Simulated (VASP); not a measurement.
## CoSi: a changed input and its effect

System: CoSi (P2₁3, 8 atoms in the cell).
Method of run 1: Kohn-Sham DFT of a periodic cell, rev-vdW-DF2, VASP PAW PBE potentials, recommended, spin-polarised (VASP 6.6.1).

The structure derives from an entry of the Crystallography Open Database. 

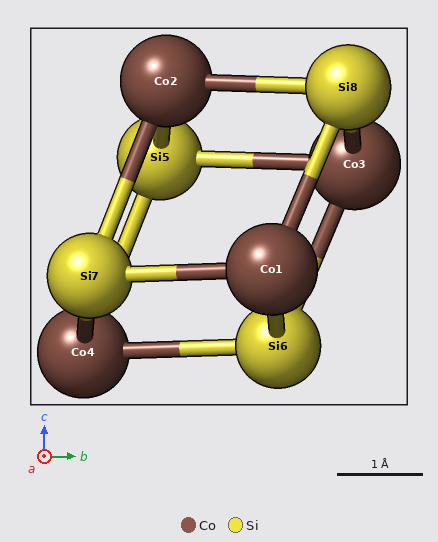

Figure 1. The structure as given in the input (ball-and-stick view of the cell of the calculation, along the a axis; atoms are numbered from 1 in the order of the input). Near neighbours in the crystal (not all of them lie inside the picture): Co has 7 Si at 2.28 to 2.47 Å; Si has 7 Co at 2.28 to 2.47 Å.

## INCAR, run 1
```
SYSTEM = CoSi
  PREC = Accurate
  ENCUT = 600
  EDIFF = 1E-6
  ISMEAR = -1
  SIGMA = 0.05
  LREAL = .False.
  LASPH = .True.
  NELM = 100
  ALGO = Normal
  ISIF = 3
  LWAVE = .False.
  LCHARG = .False.
  ISPIN = 2
  MAGMOM = 2 2 2 2 0 0 0 0
  LORBIT = 11
  LMAXMIX = 4
  GGA = MK
  LUSE_VDW = .True.
  AGGAC = 0.0
  PARAM1 = 0.1234
  PARAM2 = 0.711357
  ZAB_VDW = -1.8867
  IBRION = 2
  NSW = 60
  EDIFFG = -0.01
```

## KPOINTS, run 1
```
regular mesh
0
Gamma
  6 6 6
  0 0 0
```

## POSCAR, run 1
```
CoSi
1.0
    4.4380000000      0.0000000000      0.0000000000
    0.0000000000      4.4380000000      0.0000000000
    0.0000000000      0.0000000000      4.4380000000
Co Si
4 4
Direct
    0.8600000000      0.6400000000      0.3600000000
    0.6400000000      0.3600000000      0.8600000000
    0.3600000000      0.8600000000      0.6400000000
    0.1400000000      0.1400000000      0.1400000000
    0.1570000000      0.3430000000      0.6570000000
    0.3430000000      0.6570000000      0.1570000000
    0.6570000000      0.1570000000      0.3430000000
    0.8430000000      0.8430000000      0.8430000000
```

Launched with:
```bash
cat potpaw_PBE.64/Co/POTCAR potpaw_PBE.64/Si/POTCAR > POTCAR
mpirun -np 1 vasp_std > vasp.out
```

Hardware: 1 thread of AMD EPYC (Zen 5), 128 GiB of memory available, shared host.

## OSZICAR and lines of OUTCAR (run 1)
```
N       E                     dE             d eps       ncg     rms          rms(c)
DAV:   1     0.389253178381E+03    0.38925E+03   -0.24273E+04  3360   0.189E+03
DAV:   2    -0.139971035923E+02   -0.40325E+03   -0.38671E+03  3363   0.391E+02
DAV:   3    -0.447393241925E+02   -0.30742E+02   -0.29059E+02  3645   0.129E+02
DAV:   4    -0.461089423085E+02   -0.13696E+01   -0.13497E+01  4428   0.244E+01
DAV:   5    -0.461593601168E+02   -0.50418E-01   -0.50336E-01  4398   0.448E+00    0.292E+01
DAV:   6    -0.536452259863E+02   -0.74859E+01   -0.11761E+02  4550   0.136E+02    0.284E+01
DAV:   7    -0.418211231311E+02    0.11824E+02   -0.49771E+01  3967   0.100E+02    0.772E+00
[...]
   8 F= -.42125666E+02 E0= -.42118819E+02  d E =0.257543E-03  mag=     0.0000
       N       E                     dE             d eps       ncg     rms          rms(c)
DAV:   1    -0.421283074030E+02   -0.26408E-02   -0.43908E-02  3864   0.222E+00    0.430E-01
DAV:   2    -0.421301709058E+02   -0.18635E-02   -0.38959E-02  4184   0.268E+00    0.462E-01
DAV:   3    -0.421261132671E+02    0.40576E-02   -0.15526E-02  4092   0.175E+00    0.820E-02
DAV:   4    -0.421260692627E+02    0.44004E-04   -0.67828E-04  3444   0.150E-01    0.310E-02
DAV:   5    -0.421260523159E+02    0.16947E-04   -0.38168E-05  4752   0.666E-02    0.151E-02
DAV:   6    -0.421260507576E+02    0.15583E-05   -0.44692E-06  3288   0.158E-02    0.597E-03
DAV:   7    -0.421260504787E+02    0.27892E-06   -0.10725E-06  1993   0.936E-03
   9 F= -.42126050E+02 E0= -.42119215E+02  d E =-.126936E-03  mag=     0.0000
[... from OUTCAR:]
  free energy    TOTEN  =       -42.12605048 eV
  energy without entropy =      -42.11237918  energy(sigma->0) =      -42.11921483
 E-fermi :  12.2121     XC(G=0): -12.9463     alpha+bet :-20.0821
  free  energy   TOTEN  =       -42.1260504787 eV
  energy  without entropy=      -42.1123791821  energy(sigma->0) =      -42.11921483
```

The input of run 2 differs as follows (lines with − go, lines with + come):
```diff
+  ALGO = Fast
+  GGA = RE
+  NSW = 40
-  ALGO = Normal
-  GGA = MK
-  PARAM1 = 0.1234
-  PARAM2 = 0.711357
-  ZAB_VDW = -1.8867
-  NSW = 60
-regular mesh
+k-points
```

Predict how the results change.

The total energies belong to different methods, so their difference says nothing on which is more stable or more accurate. The volume per atom goes from 10.76 to 11.29 Å³. The SCF takes 101 iterations over all geometry steps against 69.

## OSZICAR and lines of OUTCAR (run 2)
```
N       E                     dE             d eps       ncg     rms          rms(c)
DAV:   1     0.396992370486E+03    0.39699E+03   -0.24348E+04  3360   0.190E+03
DAV:   2    -0.400314220129E+01   -0.40100E+03   -0.38468E+03  3363   0.391E+02
DAV:   3    -0.342009304215E+02   -0.30198E+02   -0.28550E+02  3648   0.128E+02
DAV:   4    -0.355170628890E+02   -0.13161E+01   -0.12966E+01  4369   0.240E+01
DAV:   5    -0.355679864841E+02   -0.50924E-01   -0.50827E-01  4374   0.453E+00    0.272E+01
RMM:   6    -0.408888751143E+02   -0.53209E+01   -0.88241E+01  3360   0.865E+01    0.254E+01
RMM:   7    -0.325872689963E+02    0.83016E+01   -0.30775E+01  3360   0.576E+01    0.645E+00
[...]
  11 F= -.32772657E+02 E0= -.32764907E+02  d E =-.638635E-03  mag=     0.0000
       N       E                     dE             d eps       ncg     rms          rms(c)
DAV:   1    -0.327738352415E+02   -0.11782E-02   -0.15753E-02  3601   0.146E+00    0.295E-01
RMM:   2    -0.327747421501E+02   -0.90691E-03   -0.16648E-02  3360   0.112E+00    0.331E-01
RMM:   3    -0.327727457684E+02    0.19964E-02   -0.54038E-03  3360   0.803E-01    0.571E-02
RMM:   4    -0.327727084924E+02    0.37276E-04   -0.14202E-04  3360   0.695E-02    0.721E-03
RMM:   5    -0.327727110536E+02   -0.25611E-05   -0.21571E-05  3363   0.388E-02    0.621E-03
RMM:   6    -0.327727124715E+02   -0.14179E-05   -0.10931E-05  3349   0.194E-02    0.411E-03
RMM:   7    -0.327727132731E+02   -0.80163E-06   -0.39547E-06  2717   0.183E-02
  12 F= -.32772713E+02 E0= -.32764936E+02  d E =-.560358E-04  mag=     0.0000
[... from OUTCAR:]
  free energy    TOTEN  =       -32.77271327 eV
  energy without entropy =      -32.75715866  energy(sigma->0) =      -32.76493597
 E-fermi :  11.6196     XC(G=0): -12.5526     alpha+bet :-19.1352
  free  energy   TOTEN  =       -32.7727132731 eV
  energy  without entropy=      -32.7571586589  energy(sigma->0) =      -32.76493597
```

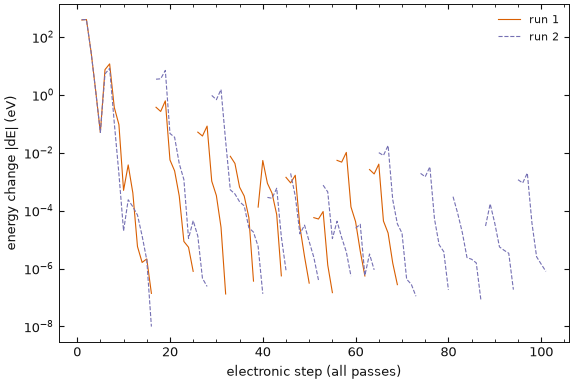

Figure 2. Convergence of the two runs: energy change |dE| against the electronic step. A break in a curve parts two SCF passes. Run 1 takes 69 steps in all, and run 2 takes 101.

## The two runs side by side

```tsv
quantity	run 1	run 2
outcome	converged	converged
free energy per atom (eV)	−5.2658	−4.0966
energy per atom, smearing taken to zero (eV)	−5.2649	−4.0956
gap on the mesh (eV)	0.00	0.00
net moment of the cell (μB)	0.00	0.00
pressure (GPa)	0.09	0.14
volume per atom (Å³)	10.76	11.29
largest force (eV/Å)	0.007	0.004
SCF iterations	69	101
irreducible k-points	24	24
```

Wall-clock times with 8 atoms in the input: rev-vdW-DF2 cell relaxation, 12 min; vdW-DF cell relaxation, 16 min. They ran on one MPI rank of AMD EPYC 9R45 (Zen 5). The times give a sense of scale, and aren't a controlled comparison. The machines were shared with other jobs.
